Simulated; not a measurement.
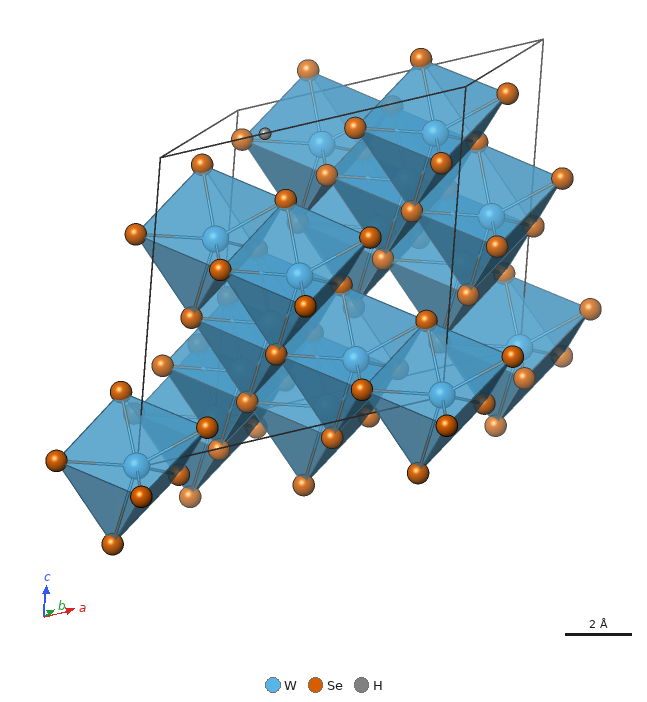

Fig. 1: The structure (polyhedral view of the cell of the calculation, seen slightly off an axis; polyhedra are completed across the faces of the cell). An atom can appear more than once, as a periodic image.

# Run report: W12HSe24 (charge −1), single-point calculation (part 1 of 2)

System: W12HSe24 (defect cell, 37 atoms in the cell, total charge −1).
Method: DFT, PBE, dispersion d3bj, plane waves, PAW, no spin polarisation.

The structure derives from a Materials Project entry. Some settings of this run were made unusual or wrong on purpose.

Log:
```
band count auto-derived: 419 (N_el = 554.0; filled up to band 277; 333 by the electrons, moments and atoms)
Engine: dft, x86_64-unknown-linux-gnu
Pseudopotentials: kind: paw
Pseudopotential: W, paw, valence charge 14, recommended cutoff 420 eV (normal), W.paw
Pseudopotential: Se, paw, valence charge 16, recommended cutoff 420 eV (normal), Se.paw
Pseudopotential: H, paw, valence charge 1, recommended cutoff 420 eV (normal), H.paw
Functional definition: PBE
  parameter kappa = 0.804
  parameter beta = 0.06672455060314922
  exchange = pbe_x(kappa = kappa, mu = beta*pi^2/3)
  correlation = pbe_c(beta = beta)
Crystal: 37 atoms, lattice volume = 782.791 Å³
Basis set: ecut = 420 eV, 15245 PW (Γ), exchange–correlation on 144×144×144 points (8 copies of the dense FFT grid, shifted against one another)
Bands: 419, of which v1, the nominal top of the filled ones, is band 277 counted from 1 (276 counted from 0)
Symmetry: 1 space group operations
Space group: P1 (ITA 1), of the structure as read, at distance tolerance 9.2e-5 Å
k-points: 4 of 8 (time reversal used)
Non-local potential: W, projectors of the file, l = 0: 3, l = 1: 2, l = 2: 2, l = 3: 1
Non-local potential: Se, projectors of the file, l = 0: 2, l = 1: 2, l = 2: 3, l = 3: 1
Non-local potential: H, projectors of the file, l = 0: 2, l = 1: 1
PAW form: soft (Blöchl's): semilocal exchange-correlation on the pseudo side does not see the compensation charge
PAW one-centre angular grid: W, 590 points (default); XC on 64 Gauss nodes
PAW one-centre angular grid: Se, 590 points (default); XC on 64 Gauss nodes
PAW one-centre angular grid: H, 110 points (default); XC on 64 Gauss nodes
Initial density: superposition of atomic densities (neutral atoms scaled as one to the charged cell's electrons: chi_scale 0, normalization atom), corrected by the library's trained network
Initial wavefunctions: pseudopotential atomic-orbital guess
Functional: x = pbe(κ = 0.804, μ = 0.2195149727645171), c = pbe(β = 0.06672455060314922)
SCF iter   1: F=—  HF=-255923.188151 eV  |F-HF|=—  |Δ(HF+E_count)|=         —  Δρ=8.16e-3  dr2=5.85e-1  ethr=1.77e-3  ⟨swp⟩=7.5  Hψ=7883  notcnv=0
preconditioner: auto → LDOS  [metal: Δε(μ)=0.891 eV  Ē_g=12.821 eV  σ=2.000 eV  W_gap=0.25  n_scr=214 (ndim 8)  ℏωp=19.6 eV  f_vac=0.123  D(μ)=16.73/eV (n_scr^D=100)  β→1.0]
SCF iter   2: F=—  HF=-255923.117800 eV  |F-HF|=—  |Δ(HF+E_count)|=   7.04e-2  Δρ=3.37e-3  dr2=1.31e-1  ethr=1.06e-4  ⟨swp⟩=2.0  Hψ=2395  notcnv=0
SCF iter   3: F=—  HF=-255923.077150 eV  |F-HF|=—  |Δ(HF+E_count)|=   4.07e-2  Δρ=9.16e-4  dr2=1.31e-2  ethr=2.36e-5  ⟨swp⟩=2.0  Hψ=2666  notcnv=0
SCF iter   4: F=—  HF=-255923.072672 eV  |F-HF|=—  |Δ(HF+E_count)|=   4.48e-3  Δρ=2.21e-4  dr2=4.75e-4  ethr=2.36e-6  ⟨swp⟩=2.0  Hψ=2411  notcnv=0
SCF iter   5: F=—  HF=-255923.072697 eV  |F-HF|=—  |Δ(HF+E_count)|=   2.47e-5  Δρ=5.81e-5  dr2=4.79e-5  ethr=8.57e-8  ⟨swp⟩=2.0  Hψ=2108  notcnv=0
SCF iter   6: F=—  HF=-255923.072527 eV  |F-HF|=—  |Δ(HF+E_count)|=   1.70e-4  Δρ=2.14e-5  dr2=7.41e-6  ethr=8.64e-9  ⟨swp⟩=2.0  Hψ=2783  notcnv=0
SCF iter   7: F=—  HF=-255923.072527 eV  |F-HF|=—  |Δ(HF+E_count)|=   6.94e-7  Δρ=6.56e-6  dr2=2.96e-7  ethr=1.34e-9  ⟨swp⟩=2.0  Hψ=1903  notcnv=0
SCF iter   8: F=-255923.072527 eV  HF=-255923.072527 eV  |F-HF|=4.34e-8  |Δ(HF+E_count)|=   1.01e-7  Δρ=2.14e-6  dr2=5.68e-8  ethr=1.81e-11  ⟨swp⟩=11.8  Hψ=8516  notcnv=0
SCF 1 converged in 8 iterations: F = -255923.072527 eV  dr2 = 5.68e-8
  greatest PAW one-centre occupation: 1.000 electrons in one spin orbital (limit 2), on the Se atom at site 31 (counted from 0), in its partial waves of l = 2
```

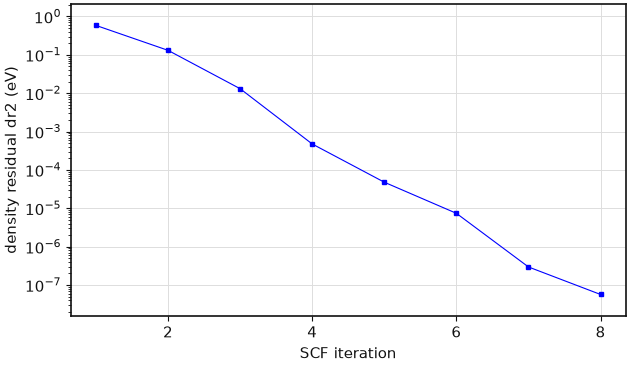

Fig. 2: Convergence of the self-consistent field: density residual dr2 against the SCF iteration. The residual falls at every step.

```
SCF converged after 8 iterations
Free energy (F): -255923.072527 eV
Harris-Foulkes:  -255923.072527 eV  (|F-HF|=4.34e-8)
Internal energy: -255890.093281 eV  (E = F + TS)
E sigma→0 (E₀):  -255906.582904 eV
Entropy (-TS):   -32.979246 eV (-891.331 meV/atom)
Fermi energy:    12.217227 eV
--- Per-component energies (eV) ---
  E_band       = -10685.775154
  E_kinetic    = 8330.004903
  E_local      = -77089.710360  (includes V_loc(G=0)·N_el)
  E_nonlocal   = -14263.296197
  E_hartree    = 36931.415940
  E_xc         = -5735.085471
  E_vxc        = -5262.805817  (∫ρ·V_xc dr)
  E_paw        = -148632.995026  (= ΣΔE_a)
  E_vpaw       = 3737.213353  (= ΣTr[D̂ρ^β])
  E_aug_tail   = -0.015884  (compensation charges beyond the density's cutoff)
  E_ewald      = -55414.644669
  E_disp       = -15.766516  (pairwise vdW)
  E_smearing   = -32.979246  (= −TS)
  E_closure    = 0.000000  (closes the sum)
  E_deformation_potential = -17.672327  (in the stress; not in F)
  Σ components = -255923.072527   (vs F -255923.072527, Δ=0.00e0)
--- Forces (eV/Å), atoms counted from 1 ---
  atom   1  W     -0.01760514     0.00219604     0.01938533
  atom   2  W      0.02867820     0.07821513     0.13559118
  atom   3  W     -0.08510318    -0.01579521     0.13958083
  atom   4  W      0.00559366    -0.01677037     0.01991347
  atom   5  W      0.01721852    -0.00095087     0.01210418
  atom   6  W     -0.00483248     0.04475479    -0.04210899
  atom   7  W      0.01161116     0.01365767     0.02006807
  atom   8  W     -0.00889871     0.01579070     0.01225143
  atom   9  W      0.04039534    -0.01951252    -0.04200126
  atom  10  W      0.05324108    -0.06479041     0.13520131
  atom  11  W     -0.00925376    -0.01436028     0.01271963
  atom  12  W     -0.03577451    -0.02535446    -0.04183160
  atom  13  Se     0.00349136     0.00281624     0.69217746
  atom  14  Se     0.00046776    -0.00542134     0.69257417
  atom  15  Se     0.00807702    -0.00203913     0.69691615
  atom  16  Se    -0.00346209     0.00532582     0.68164527
  atom  17  Se     0.00624134    -0.00045982     0.68118233
  atom  18  Se     0.17745783     0.10275718     0.55916510
  atom  19  Se    -0.00349711     0.00195254     0.69320920
  atom  20  Se    -0.00590313    -0.00514581     0.69814635
  atom  21  Se    -0.00386692    -0.00551426     0.68097796
  atom  22  Se    -0.17583592     0.10059515     0.56115415
  atom  23  Se    -0.00200850     0.00869495     0.69726804
  atom  24  Se     0.00004979    -0.20272547     0.56106410
  atom  25  Se     0.00462692     0.00103141    -0.72518106
  atom  26  Se    -0.00149307    -0.00466387    -0.72527397
  atom  27  Se    -0.01613442     0.01425111    -0.68633472
  atom  28  Se    -0.00560250    -0.03600460    -0.65552591
  atom  29  Se    -0.02923522     0.02188151    -0.65583214
  atom  30  Se     0.06384002     0.03303920    -0.63482664
  atom  31  Se    -0.00265497     0.00335064    -0.72539832
  atom  32  Se     0.02164401     0.00829769    -0.68702771
  atom  33  Se     0.03302828     0.01281125    -0.65557876
  atom  34  Se    -0.06053777     0.03827313    -0.63679707
  atom  35  Se    -0.00353394    -0.02069869    -0.68625171
  atom  36  Se    -0.00389816    -0.07149049    -0.63708567
  atom  37  H      0.00346998     0.00200549    -0.16522950
  max |Σ_I F_I| component: 1.07e-5 eV/Å
--- Band table (eV) ---
  k-point 0: bands = ["-62.2148", "-62.2109", "-62.2098", "-62.2098", "-62.2077", "-62.2068", "-62.2068", "-62.2032", "-62.2031", "-62.1849", ... 209 levels left out ..., "7.2293", "7.4178", "7.4551", "7.5885", "7.6080", "7.8347", "7.8441", "7.8608", "7.9359", "7.9871", "8.1034", "8.1297", "8.1663", "8.1778", "8.4322", "8.4541", "8.4784", "8.5411", "8.5548", "8.5559", "8.6851", "8.8523", "9.1549", "9.1588", "9.1643", "9.2565", "9.2567", "9.4164", "9.4452",
      "9.4508", "9.4722", "9.5287", "9.5331", "9.5571", "9.7452", "9.8103", "9.8152", "10.3645", "10.3713", "10.3726", "10.4141", "10.4252", "10.5367", "10.5374", "10.5400", "10.5918", "10.5926", "10.6145", "10.6731", "10.7020", "10.7040", "10.8050", "10.8260", "10.8275", "11.1128", "11.3674", "11.5653", "11.8288", "12.8497", "12.8624", "13.1862", "13.2739", "13.2802", "13.4355", "13.4563", "13.5289", "13.9117", "13.9214", "13.9250",
      "13.9454", "13.9491", "13.9561", "14.0983", "14.1190", "14.1208", "14.1748", "14.2491", "14.2611", "14.2664", "14.3139", "14.3190", "14.3989", "14.4258", "14.4363", "14.4762", "14.4773", "14.5317", "14.6478", "14.6484", "14.7841", "14.9962", "15.0940", "15.0996", "15.2843", "15.3715", "15.5576", "15.5900", "15.6009", "15.8908", "15.9072", "15.9134", "15.9933", "16.0033", "16.0171", "16.0199", "16.0271", "16.3188", "16.3248", "16.4992",
      "16.5961", "16.9046", "17.6750", "17.7894", "18.2599", "18.3114", "18.3482", "18.5863", "18.6443", "18.6507", "18.6999", "18.8534", "18.8640", "18.9818", "19.1559", "19.1645", "19.1994", "19.2139", "19.2555", "19.2641", "19.3586", "19.4094", "19.4534", "19.4954", "19.6641", "19.7229", "19.7259", "19.7610", "20.1775", "20.6830", "20.7071", "20.9500", "20.9642", "21.0167", "21.0324", "21.1285", "21.2843", "21.2980", "21.3141", "21.4607",
      "21.4853", "21.5287", "21.6510", "21.6695", "21.7654", "22.0301", "22.0421", "22.0771", "22.0821", "22.0878", "22.0991", "22.1711", "22.1925", "22.2110", "22.3073", "22.6309", "22.6418", "22.6851", "22.6854", "22.6981", "22.7008", "22.7537", "22.7573", "22.7593", "22.7992", "22.8000", "22.8081", "22.8414", "22.9714", "23.2414", "23.2903", "23.2909", "23.3205", "23.3217", "23.3404", "23.3650", "23.3753", "23.5075", "23.8655", "24.0138",
      "24.0162", "24.2725", "24.3250", "24.3824", "24.3903", "24.5196", "24.5623", "24.5992", "24.6135", "24.7090", "24.7201"]
```

Timing: the run behind this (37 atoms in its input) took 22 s (wall time) on 4 threads of AMD EPYC 9R45 (Zen 5), with a peak memory of 5.6 GiB. Launch command: `dft run input.yaml --threads 4 --pin off --max-ram 10240MiB --backend cpu --events-out ev --progress --plain --runs-dir out`. The host was shared with other jobs. The program was a development build.
